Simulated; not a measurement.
# CoN: a line through an energy map, part 2 of 2

How does the energy of CoN (F-43m, No. 216; 2 atoms in the cell) vary with volume per atom, at total spin moment of the cell, held fixed = 0.66 μB?

DFT PBE, scalar-relativistic, plane waves, PAW. The steps go on from the part before.

**7. Grid point (9.58 Å³, 0.66 μB)**

Input file input.yaml:

```yaml
crystal:
  lattice:
    - [0.0, 2.1238958412, 2.1238958412]
    - [2.1238958412, 0.0, 2.1238958412]
    - [2.1238958412, 2.1238958412, 0.0]
  atoms:
    - { symbol: Co, position: [0.0, 0.0, 0.0], spin: 0.66 }
    - { symbol: "N", position: [0.25, 0.25, 0.25] }
basis:
  ecutwfc: 520.0
kpoints:
  mp_grid: { grid: [20, 20, 20] }
hamiltonian:
  xc: pbe
scf:
  occupations: { method: gaussian, width: 0.15 }
  lower_state_search: "off"
output:
  forces: true
  stress: true
  eigenvalues: true
  populations: true
magnetization:
  spin_polarized: true
  initial_magnetization: 0.66
  spin_locking: { lock_magnetization: hard }
```

On the command line:

```sh
dft run input.yaml --threads 2 --pin off --max-ram 4096MiB --backend cpu --events-out ev --progress --plain --runs-dir out
```

The log of the run (excerpt; [...] marks lines left out):

```text
Warning: output.stress: scf.convergence.dr2_threshold = 1e-7 eV (the SCF's general default) is looser than the 2e-10 eV advised for a printed stress (1e-10 eV for each atom of the cell: 2). What an SCF threshold leaves in a stress goes as its square root, and in the free energy as the [...]
Warning: RAYON_NUM_THREADS=2 ignored (pool sized by the plan → 2); use --threads N
[...]
Pseudopotentials: kind: paw
Pseudopotential: Co, paw, valence charge 17, recommended cutoff 420 eV (normal), Co.paw
Pseudopotential: N, paw, valence charge 5, recommended cutoff 420 eV (normal), N.paw
Functional definition: PBE
[...]
Crystal: 2 atoms, lattice volume = 19.162 Å³
Basis set: ecut = 520 eV, 531 PW (Γ), exchange–correlation on 48×48×48 points (8 copies of the dense FFT grid, shifted against one another)
Bands: 16, of which v1, the nominal top of the filled ones, is band 11 counted from 1 (10 counted from 0)
Symmetry: 24 space group operations
Space group: F-43m (ITA 216), of the structure as read, at distance tolerance 2.7e-5 Å
[...]
Spin contamination: 0.0069 ħ² per cell (⟨S²⟩ above its minimum at these occupations)
Per-site moments (μB) at R_I (Å): [(0.5372140336056908, 0.7587309483069195), (0.04193702718214849, 0.7587309483069195)]
Free energy (F): -5509.900876 eV
[...]
E sigma→0 (E₀):  -5509.893583 eV
Entropy (-TS):   -0.014586 eV (-7.293 meV/atom)
Fermi energy:    14.146262 (↑ 14.312715, ↓ 13.979809) eV
[...]
--- Forces (eV/Å), atoms counted from 1 ---
  atom   1  Co    -0.00000000     0.00000000    -0.00000000
  atom   2  N      0.00000000     0.00000000     0.00000000
[...]
--- Stress (GPa, compression-positive) ---
        1.601049       0.000000       0.000000
        0.000000       1.601049      -0.000000
        0.000000      -0.000000       1.601049
  P = ⅓ Tr σ = 1.6010 GPa (16.010 kbar)
--- Band table (eV; the first three rows and the last of 512) ---
  k-point 0 ↑: bands = ["-82.0137", "-45.2754", "-45.2754", "-45.2754", "-3.1075", "8.0951", "8.0951", "8.0951", "11.9990", "11.9990", "17.0330", "17.0330", "17.0330", "17.8185", "29.5298", "29.5298"]
[...]
--- Löwdin populations: 2 sites ---
  site symbol       q [e]    m [muB]
     0     Co     16.1315     0.5473
     1      N      5.7273     0.1047
  spilling = 0.006420 (of n_electrons = 22.000000)
```

It took 17 s on 2 threads of Arm Neoverse V1, shared host; peak memory 0.49 GiB.

**8. Grid point (10.44 Å³, 0.66 μB)**

input.yaml: that of step 7 with these lines changed.

```diff
@@ -2,5 +2,5 @@
   lattice:
-    - [0.0, 2.1238958412, 2.1238958412]
-    - [2.1238958412, 0.0, 2.1238958412]
-    - [2.1238958412, 2.1238958412, 0.0]
+    - [0.0, 2.1857899561, 2.1857899561]
+    - [2.1857899561, 0.0, 2.1857899561]
+    - [2.1857899561, 2.1857899561, 0.0]
   atoms:
```

On the command line:

```sh
dft run input.yaml --threads 2 --pin off --max-ram 4096MiB --backend cpu --events-out ev --progress --plain --runs-dir out
```

The log of the run (excerpt; [...] marks lines left out):

```text
[...]
SCF converged after 11 iterations
Stability checked in part: among states of this total moment the steps that led to this state did not find it unstable. No probe was made; neither looks for a lower state of another moment (fixed_total_moment; see scf.lower_state_search)
Magnetization: 0.6600 μB (11.3300 up, 10.6700 down)
Absolute magnetization: 0.6614 μB (∫|ρ↑−ρ↓|, with the PAW one-centre terms)
Spin contamination: 0.0095 ħ² per cell (⟨S²⟩ above its minimum at these occupations)
Per-site moments (μB) at R_I (Å): [(0.5585790756084682, 0.7808417220942825), (0.029318115121392863, 0.7808417220942825)]
Free energy (F): -5509.813441 eV
[...]
E sigma→0 (E₀):  -5509.805252 eV
Entropy (-TS):   -0.016378 eV (-8.189 meV/atom)
Fermi energy:    12.477529 (↑ 12.596991, ↓ 12.358068) eV
[...]
--- Forces (eV/Å), atoms counted from 1 ---
  atom   1  Co    -0.00000000    -0.00000000     0.00000000
  atom   2  N      0.00000000     0.00000000    -0.00000000
[...]
--- Stress (GPa, compression-positive) ---
      -16.377394       0.000000       0.000000
       -0.000000     -16.377394      -0.000000
        0.000000      -0.000000     -16.377394
  P = ⅓ Tr σ = -16.3774 GPa (-163.774 kbar)
--- Band table (eV; the first three rows and the last of 512) ---
  k-point 0 ↑: bands = ["-83.4864", "-46.7452", "-46.7452", "-46.7452", "-4.0335", "7.0203", "7.0203", "7.0203", "10.5629", "10.5629", "15.0767", "15.0767", "15.0767", "15.8011", "27.2314", "27.2314"]
[...]
--- Löwdin populations: 2 sites ---
  site symbol       q [e]    m [muB]
     0     Co     16.1209     0.5708
     1      N      5.7430     0.0823
  spilling = 0.006186 (of n_electrons = 22.000000)
```

Wall time 16 s (2 threads of Arm Neoverse V1, shared host); peak memory 0.51 GiB.

**9. The run at (10.87 Å³, 0.66 μB)**

input.yaml: that of step 8 with these lines changed.

```diff
@@ -2,5 +2,5 @@
   lattice:
-    - [0.0, 2.1857899561, 2.1857899561]
-    - [2.1857899561, 0.0, 2.1857899561]
-    - [2.1857899561, 2.1857899561, 0.0]
+    - [0.0, 2.2154559, 2.2154559]
+    - [2.2154559, 0.0, 2.2154559]
+    - [2.2154559, 2.2154559, 0.0]
   atoms:
```

On the command line:

```sh
dft run input.yaml --threads 2 --pin off --max-ram 4096MiB --backend cpu --events-out ev --progress --plain --runs-dir out
```

The log of the run (excerpt; [...] marks lines left out):

```text
[...]
SCF converged after 11 iterations
Stability checked in part: among states of this total moment the steps that led to this state did not find it unstable. No probe was made; neither looks for a lower state of another moment (fixed_total_moment; see scf.lower_state_search)
Magnetization: 0.6600 μB (11.3300 up, 10.6700 down)
Absolute magnetization: 0.6626 μB (∫|ρ↑−ρ↓|, with the PAW one-centre terms)
Spin contamination: 0.0111 ħ² per cell (⟨S²⟩ above its minimum at these occupations)
Per-site moments (μB) at R_I (Å): [(0.5693871486858693, 0.7914394497751981), (0.02247904997031099, 0.7914394497751981)]
Free energy (F): -5509.708114 eV
[...]
E sigma→0 (E₀):  -5509.699480 eV
Entropy (-TS):   -0.017269 eV (-8.634 meV/atom)
Fermi energy:    11.742111 (↑ 11.841021, ↓ 11.643202) eV
[...]
--- Forces (eV/Å), atoms counted from 1 ---
  atom   1  Co    -0.00000000     0.00000000    -0.00000000
  atom   2  N      0.00000000     0.00000000     0.00000000
[...]
--- Stress (GPa, compression-positive) ---
      -22.519186       0.000000       0.000000
       -0.000000     -22.519186      -0.000000
        0.000000      -0.000000     -22.519186
  P = ⅓ Tr σ = -22.5192 GPa (-225.192 kbar)
--- Band table (eV; the first three rows and the last of 512) ---
  k-point 0 ↑: bands = ["-84.1381", "-47.3960", "-47.3960", "-47.3960", "-4.4399", "6.5441", "6.5441", "6.5441", "9.9263", "9.9263", "14.2146", "14.2146", "14.2146", "14.9065", "26.2064", "26.2064"]
[...]
--- Löwdin populations: 2 sites ---
  site symbol       q [e]    m [muB]
     0     Co     16.1170     0.5828
     1      N      5.7493     0.0707
  spilling = 0.006077 (of n_electrons = 22.000000)
```

It took 17 s on 2 threads of Arm Neoverse V1, shared host; peak memory 0.52 GiB.

**10. Grid point (11.30 Å³, 0.66 μB)**

input.yaml: that of step 9 with these lines changed.

```diff
@@ -2,5 +2,5 @@
   lattice:
-    - [0.0, 2.2154559, 2.2154559]
-    - [2.2154559, 0.0, 2.2154559]
-    - [2.2154559, 2.2154559, 0.0]
+    - [0.0, 2.2443479537, 2.2443479537]
+    - [2.2443479537, 0.0, 2.2443479537]
+    - [2.2443479537, 2.2443479537, 0.0]
   atoms:
```

On the command line:

```sh
dft run input.yaml --threads 2 --pin off --max-ram 4096MiB --backend cpu --events-out ev --progress --plain --runs-dir out
```

The log of the run (excerpt; [...] marks lines left out):

```text
Warning: output.stress: scf.convergence.dr2_threshold = 1e-7 eV (the SCF's general default) is looser than the 2e-10 eV advised for a printed stress (1e-10 eV for each atom of the cell: 2). What an SCF threshold leaves in a stress goes as its square root, and in the free energy as the [...]
Warning: RAYON_NUM_THREADS=2 ignored (pool sized by the plan → 2); use --threads N
[...]
[... 4 set-up lines as earlier in the session ...]
[...]
Crystal: 2 atoms, lattice volume = 22.610 Å³
Basis set: ecut = 520 eV, 609 PW (Γ), exchange–correlation on 48×48×48 points (8 copies of the dense FFT grid, shifted against one another)
Bands: 16, of which v1, the nominal top of the filled ones, is band 11 counted from 1 (10 counted from 0)
[... 1 set-up line as earlier in the session ...]
Space group: F-43m (ITA 216), of the structure as read, at distance tolerance 2.8e-5 Å
[...]
Spin contamination: 0.0130 ħ² per cell (⟨S²⟩ above its minimum at these occupations)
Per-site moments (μB) at R_I (Å): [(0.5804251490629121, 0.8017607164197763), (0.015182402801181532, 0.8017607164197763)]
Free energy (F): -5509.573613 eV
[...]
E sigma→0 (E₀):  -5509.564532 eV
Entropy (-TS):   -0.018160 eV (-9.080 meV/atom)
Fermi energy:    11.062795 (↑ 11.142692, ↓ 10.982899) eV
[...]
--- Forces (eV/Å), atoms counted from 1 ---
  atom   1  Co    -0.00000000     0.00000000     0.00000000
  atom   2  N      0.00000000     0.00000000    -0.00000000
[...]
--- Stress (GPa, compression-positive) ---
      -27.273238      -0.000000       0.000000
       -0.000000     -27.273238      -0.000000
        0.000000      -0.000000     -27.273238
  P = ⅓ Tr σ = -27.2732 GPa (-272.732 kbar)
--- Band table (eV; the first three rows and the last of 512) ---
  k-point 0 ↑: bands = ["-84.7417", "-47.9992", "-47.9992", "-47.9992", "-4.8148", "6.1027", "6.1027", "6.1027", "9.3361", "9.3361", "13.4183", "13.4183", "13.4183", "14.0772", "25.2523", "25.2523"]
[...]
--- Löwdin populations: 2 sites ---
  site symbol       q [e]    m [muB]
     0     Co     16.1139     0.5951
     1      N      5.7547     0.0589
  spilling = 0.005973 (of n_electrons = 22.000000)
```

Wall time 18 s (2 threads of Arm Neoverse V1, shared host); peak memory 0.52 GiB.

**11. The line in numbers**

What follows sums up all 2 parts.

```
volume per atom (Å³)  step  energy (meV/atom)  pressure (GPa)  absolute magnetic moment (μB per cell)
                7.86     3                367              79                                   0.660
                8.29     4                192              52                                   0.660
                8.72     5                 81              31                                   0.660
                9.15     6                 21              14                                   0.660
                9.58     7                  0               2                                   0.660
               10.01     –                 10              −8                                   0.661
               10.44     8                 44             −16                                   0.661
               10.87     9                 96             −23                                   0.663
               11.30    10                164             −27                                   0.664
```

Energies count from the lowest point of the line. Rows without a step come from runs not printed here or follow by symmetry.

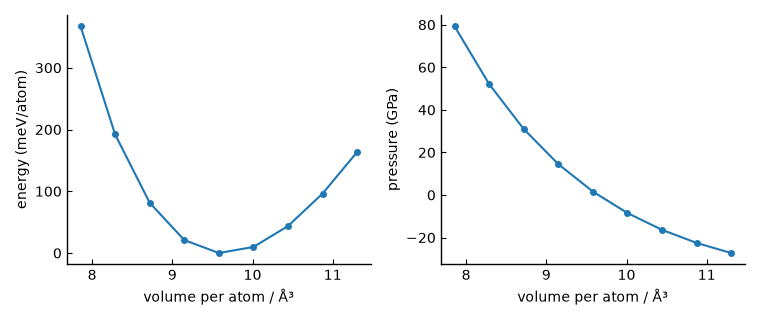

Energy and pressure along the line.

What this shows: Along the line the energy is lowest at 9.58 Å³. A parabola through the lowest point and its two neighbours puts the minimum at 9.659 Å³, with a curvature of about 170 meV/atom per (Å³)². The well is lopsided: two grid steps out, the energy rises by 81 meV/atom towards smaller values and 44 meV/atom towards larger ones. The highest point computed, at 7.86 Å³, lies 367 meV/atom above the lowest. This is one cut through a surface in two coordinates; the map's lowest point lies off it.
